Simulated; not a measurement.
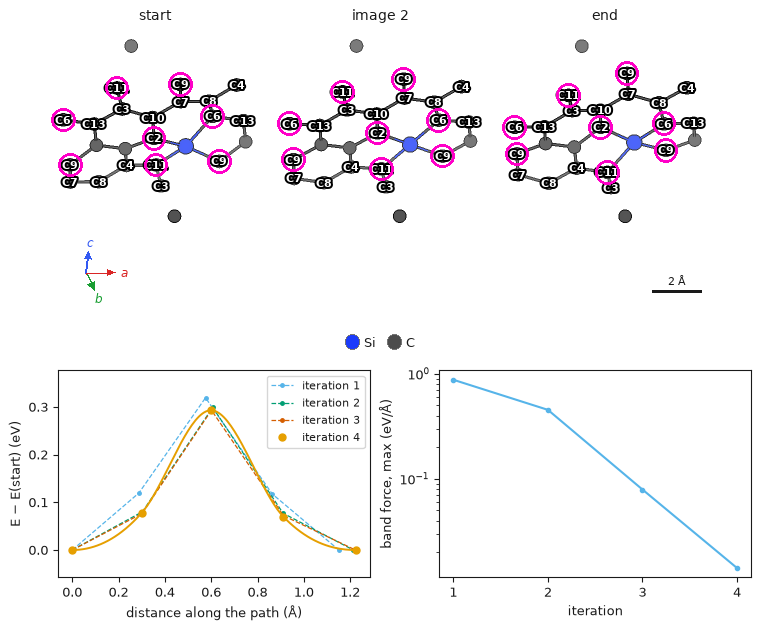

A nudged-elastic-band calculation for a defect cell of composition SiC₂₆ (27 atoms in the cell). Images are numbered from 0 (start) to 4 (end). The plot follows the band through its iterations. The picture is a ball-and-stick view of the atoms within 4.5 Å of the middle of the path, seen from a free direction. The atoms that move most are ringed. Bonds to atoms that aren't drawn are left out.

The calculation used DFT PBE, scalar-relativistic, plane waves, PAW. Run with plane-wave cutoff 420 eV; k-point mesh 4 × 4 × 4; Gaussian smearing 0.1 eV; 3 movable images; climbing image.

Did the band converge, and can the barrier be trusted?

Answer. The run is converged, with reservations. The band converged in 4 iterations. The largest component of the band force went from 0.88 to 0.014 eV/Å. The climbing image converged on the top of the path. Its curvatures weren't checked. The first iteration put the highest image at 0.319 eV. The two ends have the same energy, and the highest point, image 2, lies 0.293 eV above the start.

Limits of the set-up: the periodic images lie only 6.5 Å apart, so the values are limited by the cell's size.

Cost: 6.1 min on 4 threads of Arm Neoverse V2 (shared host), peak memory 2.9 GiB.
